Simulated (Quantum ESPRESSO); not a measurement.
# Electronic-structure run of BiClO (part 1 of 2)

System: BiClO (6 atoms in the cell).
Method: Kohn-Sham DFT of a periodic cell, LDA, PseudoDojo 0.4.1 SR LDA standard, no spin polarisation (Quantum ESPRESSO 7.5).

The structure derives from an entry of the Crystallography Open Database.

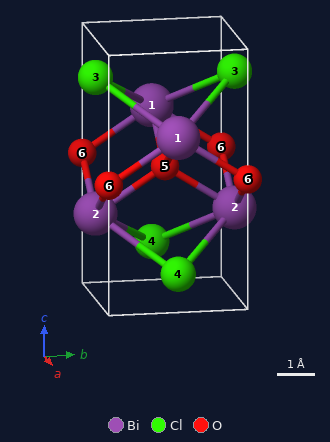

The input geometry (ball-and-stick view of the cell of the calculation, seen slightly off an axis; atoms are numbered from 1 in the order of the input). An atom can appear more than once, as a periodic image.

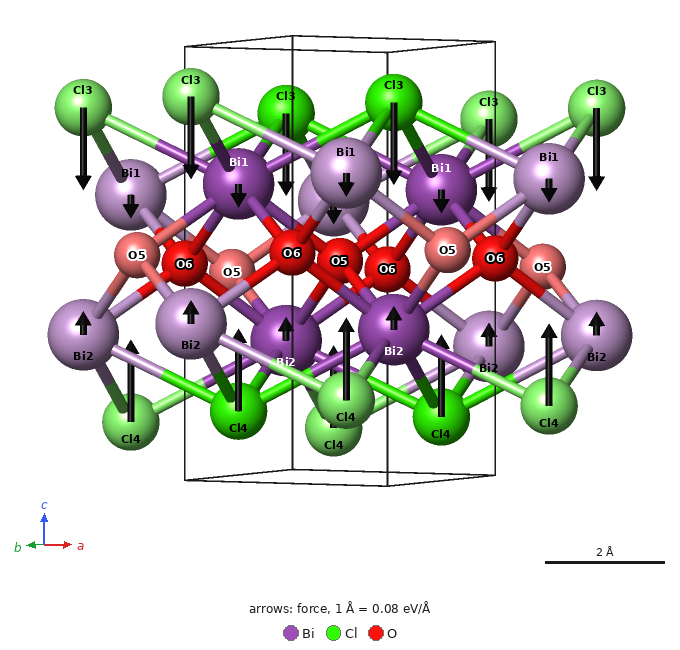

Forces on the atoms as black arrows (ball-and-stick view of the cell of the calculation, seen at an oblique angle; neighbours outside the cell are drawn fainter; atoms are numbered from 1 in the order of the input). The largest act on Cl3, Cl4 (0.11 eV/Å). The geometry is not a stationary point of this energy.

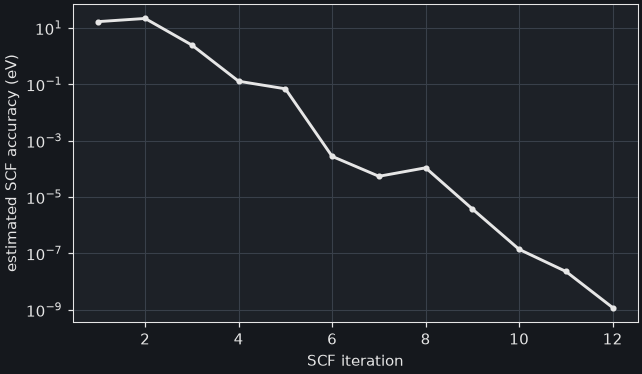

Convergence of the self-consistent field: estimated SCF accuracy against the iteration. The field takes 12 iterations in all.

These pictures come from the run below.

### The input
```
&CONTROL
  calculation = 'scf'
  prefix = 'pwscf'
  outdir = './tmp'
  pseudo_dir = './pseudo'
  tprnfor = .true.
  tstress = .true.
  disk_io = 'low'
/
&SYSTEM
  ibrav = 0
  celldm(1) = 8
  nat = 6
  ntyp = 3
  ecutwfc = 84
  nbnd = 38
  occupations = 'smearing'
  smearing = 'fd'
  degauss = 0.00367493
/
&ELECTRONS
  conv_thr = 1.2d-09
  electron_maxstep = 120
  mixing_beta = 0.5
/
ATOMIC_SPECIES
Bi   208.9804 Bi.upf
Cl    35.4500 Cl.upf
O     15.9990 O.upf
CELL_PARAMETERS alat
  0.9178187193118   0.0000000000000   0.0000000000000
  0.0000000000000   0.9178187193118   0.0000000000000
  0.0000000000000   0.0000000000000   1.7359260396578
ATOMIC_POSITIONS crystal
Bi     0.0000000000    0.5000000000    0.6709600000
Bi     0.5000000000    0.0000000000    0.3290400000
Cl     0.5000000000    0.0000000000    0.8528000000
Cl     0.0000000000    0.5000000000    0.1472000000
O      0.5000000000    0.5000000000    0.5000000000
O      0.0000000000    0.0000000000    0.5000000000
K_POINTS automatic
7 7 4 0 0 0
```

### File bands.in
```
&CONTROL
  calculation = 'bands'
  prefix = 'pwscf'
  outdir = './tmp'
  pseudo_dir = './pseudo'
  disk_io = 'low'
  verbosity = 'high'
/
&SYSTEM
  ibrav = 0
  celldm(1) = 8
  nat = 6
  ntyp = 3
  ecutwfc = 84
  nbnd = 38
  occupations = 'smearing'
  smearing = 'fd'
  degauss = 0.00367493
/
&ELECTRONS
  conv_thr = 1d-08
  electron_maxstep = 120
  mixing_beta = 0.5
  diago_full_acc = .true.
  startingwfc = 'random'
/
ATOMIC_SPECIES
Bi   208.9804 Bi.upf
Cl    35.4500 Cl.upf
O     15.9990 O.upf
CELL_PARAMETERS alat
  0.9178187193118   0.0000000000000   0.0000000000000
  0.0000000000000   0.9178187193118   0.0000000000000
  0.0000000000000   0.0000000000000   1.7359260396578
ATOMIC_POSITIONS crystal
Bi     0.0000000000    0.5000000000    0.6709600000
Bi     0.5000000000    0.0000000000    0.3290400000
Cl     0.5000000000    0.0000000000    0.8528000000
Cl     0.0000000000    0.5000000000    0.1472000000
O      0.5000000000    0.5000000000    0.5000000000
O      0.0000000000    0.0000000000    0.5000000000
K_POINTS crystal
60
 0.0000000000  0.0000000000  0.0000000000 1
 0.0000000000  0.0833333333  0.0000000000 1
 0.0000000000  0.1666666667  0.0000000000 1
 0.0000000000  0.2500000000  0.0000000000 1
 0.0000000000  0.3333333333  0.0000000000 1
 0.0000000000  0.4166666667  0.0000000000 1
 0.0000000000  0.5000000000  0.0000000000 1
 0.0833333333  0.5000000000  0.0000000000 1
 0.1666666667  0.5000000000  0.0000000000 1
 0.2500000000  0.5000000000  0.0000000000 1
 0.3333333333  0.5000000000  0.0000000000 1
 0.4166666667  0.5000000000  0.0000000000 1
 0.5000000000  0.5000000000  0.0000000000 1
 0.4500000000  0.4500000000  0.0000000000 1
 0.4000000000  0.4000000000  0.0000000000 1
 0.3500000000  0.3500000000  0.0000000000 1
 0.3000000000  0.3000000000  0.0000000000 1
 0.2500000000  0.2500000000  0.0000000000 1
 0.2000000000  0.2000000000  0.0000000000 1
 0.1500000000  0.1500000000  0.0000000000 1
 0.1000000000  0.1000000000  0.0000000000 1
 0.0500000000  0.0500000000  0.0000000000 1
 0.0000000000  0.0000000000  0.0000000000 1
 0.0000000000  0.0000000000  0.1666666667 1
 0.0000000000  0.0000000000  0.3333333333 1
 0.0000000000  0.0000000000  0.5000000000 1
 0.0000000000  0.0714285714  0.5000000000 1
 0.0000000000  0.1428571429  0.5000000000 1
 0.0000000000  0.2142857143  0.5000000000 1
 0.0000000000  0.2857142857  0.5000000000 1
 0.0000000000  0.3571428571  0.5000000000 1
 0.0000000000  0.4285714286  0.5000000000 1
 0.0000000000  0.5000000000  0.5000000000 1
 0.0714285714  0.5000000000  0.5000000000 1
 0.1428571429  0.5000000000  0.5000000000 1
 0.2142857143  0.5000000000  0.5000000000 1
 0.2857142857  0.5000000000  0.5000000000 1
 0.3571428571  0.5000000000  0.5000000000 1
 0.4285714286  0.5000000000  0.5000000000 1
 0.5000000000  0.5000000000  0.5000000000 1
 0.4545454545  0.4545454545  0.5000000000 1
 0.4090909091  0.4090909091  0.5000000000 1
 0.3636363636  0.3636363636  0.5000000000 1
 0.3181818182  0.3181818182  0.5000000000 1
 0.2727272727  0.2727272727  0.5000000000 1
 0.2272727273  0.2272727273  0.5000000000 1
 0.1818181818  0.1818181818  0.5000000000 1
 0.1363636364  0.1363636364  0.5000000000 1
 0.0909090909  0.0909090909  0.5000000000 1
 0.0454545455  0.0454545455  0.5000000000 1
 0.0000000000  0.0000000000  0.5000000000 1
 0.0000000000  0.5000000000  0.0000000000 1
 0.0000000000  0.5000000000  0.1250000000 1
 0.0000000000  0.5000000000  0.2500000000 1
 0.0000000000  0.5000000000  0.3750000000 1
 0.0000000000  0.5000000000  0.5000000000 1
 0.5000000000  0.5000000000  0.0000000000 1
 0.5000000000  0.5000000000  0.1666666667 1
 0.5000000000  0.5000000000  0.3333333333 1
 0.5000000000  0.5000000000  0.5000000000 1
```

Launch command:
```bash
OMP_NUM_THREADS=1 mpirun -n 2 pw.x -nk 2 -in pw.in > pw.out
OMP_NUM_THREADS=1 mpirun -n 2 pw.x -nk 2 -in bands.in > bands.out
```

### Log
```
This program is part of the open-source Quantum ESPRESSO suite
     for quantum simulation of materials; please cite
         "P. Giannozzi et al., J. Phys.:Condens. Matter 21 395502 (2009);
         "P. Giannozzi et al., J. Phys.:Condens. Matter 29 465901 (2017);
         "P. Giannozzi et al., J. Chem. Phys. 152 154105 (2020);
          URL
     in publications or presentations arising from this work. More details at

     Message from routine setup:
     using ibrav=0 with symmetry is DISCOURAGED, use correct ibrav instead

     K-points division:     npool     =       2
     Subspace diagonalization in iterative solution of the eigenvalue problem:
     a serial algorithm will be used

     G-vector sticks info
     --------------------
     sticks:   dense  smooth     PW     G-vecs:    dense   smooth      PW
     Sum        1449    1449    405                77849    77849   11663

     Using Slab Decomposition

     bravais-lattice index     =            0
     lattice parameter (alat)  =       8.0000  a.u.
     unit-cell volume          =     748.7124 (a.u.)^3
     number of atoms/cell      =            6
     number of atomic types    =            3
     number of electrons       =        56.00
     number of Kohn-Sham states=           38
     kinetic-energy cutoff     =      84.0000  Ry
     charge density cutoff     =     336.0000  Ry
     scf convergence threshold =      1.2E-09
     mixing beta               =       0.5000
     number of iterations used =            8  plain     mixing
     Exchange-correlation= SLA  PW   NOGX NOGC
                           (   1   4   0   0   0   0   0)

     celldm(1)=   8.000000  celldm(2)=   0.000000  celldm(3)=   0.000000
     celldm(4)=   0.000000  celldm(5)=   0.000000  celldm(6)=   0.000000

     crystal axes: (cart. coord. in units of alat)
               a(1) = (   0.917819   0.000000   0.000000 )
               a(2) = (   0.000000   0.917819   0.000000 )
               a(3) = (   0.000000   0.000000   1.735926 )

     reciprocal axes: (cart. coord. in units 2 pi/alat)
               b(1) = (  1.089540  0.000000  0.000000 )
               b(2) = (  0.000000  1.089540  0.000000 )
               b(3) = (  0.000000  0.000000  0.576061 )

     PseudoPot. # 1 for Bi read from file:
     Bi.upf
     Pseudo is Norm-conserving + core correction, Zval = 15.0
     Generated using ONCVPSP code by D. R. Hamann
     Using radial grid of 1454 points,  6 beta functions with:
                l(1) =   0
                l(2) =   0
                l(3) =   1
                l(4) =   1
                l(5) =   2
                l(6) =   2

     PseudoPot. # 2 for Cl read from file:
     Cl.upf
     Pseudo is Norm-conserving + core correction, Zval =  7.0
     Generated using ONCVPSP code by D. R. Hamann
     Using radial grid of 1016 points,  6 beta functions with:
                l(1) =   0
                l(2) =   0
                l(3) =   1
                l(4) =   1
                l(5) =   2
                l(6) =   2

     PseudoPot. # 3 for O  read from file:
     O.upf
     Pseudo is Norm-conserving + core correction, Zval =  6.0
     Generated using ONCVPSP code by D. R. Hamann
     Using radial grid of  926 points,  5 beta functions with:
                l(1) =   0
                l(2) =   0
                l(3) =   1
                l(4) =   1
                l(5) =   2

     atomic species   valence    mass     pseudopotential
     Bi               15.00   208.98040     Bi( 1.00)
     Cl                7.00    35.45000     Cl( 1.00)
     O                 6.00    15.99900     O ( 1.00)

     16 Sym. Ops., with inversion, found ( 8 have fractional translation)

   Cartesian axes

     site n.     atom                  positions (alat units)
         1        Bi     tau(   1) = (   0.0000000   0.4589094   1.1647369  )
         2        Bi     tau(   2) = (   0.4589094   0.0000000   0.5711891  )
         3        Cl     tau(   3) = (   0.4589094   0.0000000   1.4803977  )
         4        Cl     tau(   4) = (   0.0000000   0.4589094   0.2555283  )
         5        O      tau(   5) = (   0.4589094   0.4589094   0.8679630  )
         6        O      tau(   6) = (   0.0000000   0.0000000   0.8679630  )

     number of k points=    30  Fermi-Dirac smearing, width (Ry)=  0.0037
                       cart. coord. in units 2pi/alat
        k(    1) = (   0.0000000   0.0000000   0.0000000), wk =   0.0102041
        k(    2) = (   0.0000000   0.0000000   0.1440154), wk =   0.0204082
        k(    3) = (   0.0000000   0.0000000  -0.2880307), wk =   0.0102041
        k(    4) = (   0.0000000   0.1556485   0.0000000), wk =   0.0408163
        k(    5) = (   0.0000000   0.1556485   0.1440154), wk =   0.0816327
        k(    6) = (   0.0000000   0.1556485  -0.2880307), wk =   0.0408163
        k(    7) = (   0.0000000   0.3112971   0.0000000), wk =   0.0408163
        k(    8) = (   0.0000000   0.3112971   0.1440154), wk =   0.0816327
        k(    9) = (   0.0000000   0.3112971  -0.2880307), wk =   0.0408163
        k(   10) = (   0.0000000   0.4669456   0.0000000), wk =   0.0408163
        k(   11) = (   0.0000000   0.4669456   0.1440154), wk =   0.0816327
        k(   12) = (   0.0000000   0.4669456  -0.2880307), wk =   0.0408163
        k(   13) = (   0.1556485   0.1556485   0.0000000), wk =   0.0408163
        k(   14) = (   0.1556485   0.1556485   0.1440154), wk =   0.0816327
        k(   15) = (   0.1556485   0.1556485  -0.2880307), wk =   0.0408163
        k(   16) = (   0.1556485   0.3112971   0.0000000), wk =   0.0816327
        k(   17) = (   0.1556485   0.3112971   0.1440154), wk =   0.1632653
        k(   18) = (   0.1556485   0.3112971  -0.2880307), wk =   0.0816327
        k(   19) = (   0.1556485   0.4669456   0.0000000), wk =   0.0816327
        k(   20) = (   0.1556485   0.4669456   0.1440154), wk =   0.1632653
        k(   21) = (   0.1556485   0.4669456  -0.2880307), wk =   0.0816327
        k(   22) = (   0.3112971   0.3112971   0.0000000), wk =   0.0408163
        k(   23) = (   0.3112971   0.3112971   0.1440154), wk =   0.0816327
        k(   24) = (   0.3112971   0.3112971  -0.2880307), wk =   0.0408163
        k(   25) = (   0.3112971   0.4669456   0.0000000), wk =   0.0816327
        k(   26) = (   0.3112971   0.4669456   0.1440154), wk =   0.1632653
        k(   27) = (   0.3112971   0.4669456  -0.2880307), wk =   0.0816327
        k(   28) = (   0.4669456   0.4669456   0.0000000), wk =   0.0408163
        k(   29) = (   0.4669456   0.4669456   0.1440154), wk =   0.0816327
        k(   30) = (   0.4669456   0.4669456  -0.2880307), wk =   0.0408163

     Dense  grid:    77849 G-vectors     FFT dimensions: (  48,  48,  81)

     Initial potential from superposition of free atoms

     starting charge      55.9986, renormalised to      56.0000
     Starting wfcs are   34 randomized atomic wfcs +    4 random wfcs

     Self-consistent Calculation

     iteration #  1     ecut=    84.00 Ry     beta= 0.50
     Davidson diagonalization with overlap
     ethr =  1.00E-02,  avg # of iterations =  7.3

     total energy              =    -459.08511862 Ry
     estimated scf accuracy    <       1.22737395 Ry

     iteration #  2     ecut=    84.00 Ry     beta= 0.50
     Davidson diagonalization with overlap
     ethr =  2.19E-03,  avg # of iterations =  2.1

     total energy              =    -459.22121905 Ry
     estimated scf accuracy    <       1.62674529 Ry

     iteration #  3     ecut=    84.00 Ry     beta= 0.50
     Davidson diagonalization with overlap
     ethr =  2.19E-03,  avg # of iterations =  2.2

     total energy              =    -459.54215543 Ry
     estimated scf accuracy    <       0.18537680 Ry

     iteration #  4     ecut=    84.00 Ry     beta= 0.50
     Davidson diagonalization with overlap
     ethr =  3.31E-04,  avg # of iterations =  2.6

     total energy              =    -459.56103829 Ry
     estimated scf accuracy    <       0.00930609 Ry

     iteration #  5     ecut=    84.00 Ry     beta= 0.50
     Davidson diagonalization with overlap
     ethr =  1.66E-05,  avg # of iterations =  5.6

     total energy              =    -459.56257885 Ry
     estimated scf accuracy    <       0.00517252 Ry

     iteration #  6     ecut=    84.00 Ry     beta= 0.50
     Davidson diagonalization with overlap
     ethr =  9.24E-06,  avg # of iterations =  1.3

     total energy              =    -459.56331835 Ry
     estimated scf accuracy    <       0.00002038 Ry

     iteration #  7     ecut=    84.00 Ry     beta= 0.50
     Davidson diagonalization with overlap
     ethr =  3.64E-08,  avg # of iterations =  3.7

     total energy              =    -459.56333031 Ry
     estimated scf accuracy    <       0.00000407 Ry

     iteration #  8     ecut=    84.00 Ry     beta= 0.50
     Davidson diagonalization with overlap
     ethr =  7.27E-09,  avg # of iterations =  2.4

     total energy              =    -459.56332916 Ry
     estimated scf accuracy    <       0.00000803 Ry

     iteration #  9     ecut=    84.00 Ry     beta= 0.50
     Davidson diagonalization with overlap
     ethr =  7.27E-09,  avg # of iterations =  2.0

     total energy              =    -459.56333058 Ry
     estimated scf accuracy    <       0.00000028 Ry

     iteration # 10     ecut=    84.00 Ry     beta= 0.50
     Davidson diagonalization with overlap
     ethr =  5.01E-10,  avg # of iterations =  1.8

     total energy              =    -459.56333062 Ry
     estimated scf accuracy    <       0.00000001 Ry

     iteration # 11     ecut=    84.00 Ry     beta= 0.50
     Davidson diagonalization with overlap
     ethr =  1.87E-11,  avg # of iterations =  2.4

     total energy              =    -459.56333062 Ry
     estimated scf accuracy    <          1.7E-09 Ry

     iteration # 12     ecut=    84.00 Ry     beta= 0.50
     Davidson diagonalization with overlap
     ethr =  2.98E-12,  avg # of iterations =  2.0

     End of self-consistent calculation

          k = 0.0000 0.0000 0.0000 (  9725 PWs)   bands (ev):
```

Run time: the LDA band structure behind this (6 atoms in its input) needed 5.5 min (wall time) on 2 MPI ranks of Arm Neoverse V2. The host was shared with other jobs.
